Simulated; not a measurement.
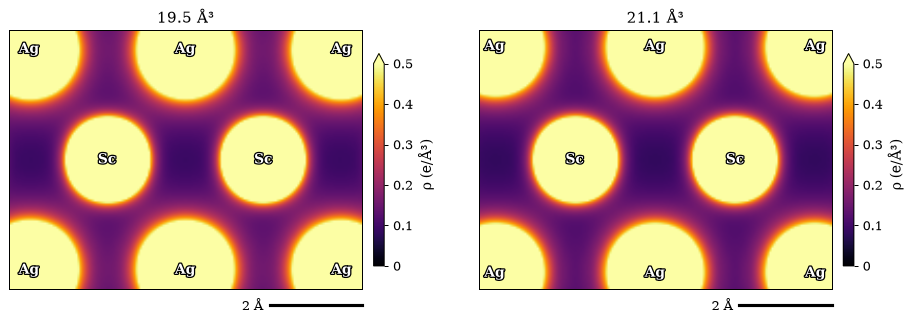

ScAg. The valence pseudo-density of cells scaled evenly to different volumes (given per atom above each panel), on the (011) plane of each (indices in the axes of the cell below), at one length scale and on one colour scale.

The calculation used Kohn-Sham DFT of a periodic cell, PBE, built-in PAW.

The largest cell:

```xyz
2
Lattice="3.4789 0.0000 0.0000 0.0000 3.4789 0.0000 0.0000 0.0000 3.4789" Properties=species:S:1:pos:R:3 pbc="T T T"
Ag    0.0000    0.0000    0.0000
Sc    1.7395    1.7395    1.7395
```

| volume (Å³/atom) | Sc–Ag contact in the plane (Å) | ρ at its midpoint (e/Å³) | pressure (GPa) | 
| --- | --- | --- | --- |
| 19.46 | 2.935 | 0.193 | 3.7 | 
| 20.66 | 2.994 | ? | ? | 
| 21.05 | 3.013 | 0.171 | −2.8 | 

> Estimate the missing row, and compare with the calculation.

Over the known rows ln ρ falls by 1.55 per Å of Sc–Ag distance (the line through the two), which gives 0.176 e/Å³ at 2.994 Å; the calculation gives 0.176 e/Å³. For the pressure, a straight line in volume between the neighbouring rows gives −1.2 GPa; the calculation gives −1.4.

Timing: 3 timed runs behind this (PBE single point; inputs of 2 atoms) took 1.2 to 1.3 s of wall time each, on 2 threads of Intel Xeon Platinum 8259CL (Skylake/Cascade Lake). Launch command: `dft run input.yaml --threads 2 --pin off --max-ram 5120MiB --backend cpu --events-out ev --progress --plain --runs-dir out`. The hosts were shared, and the program was a development build.
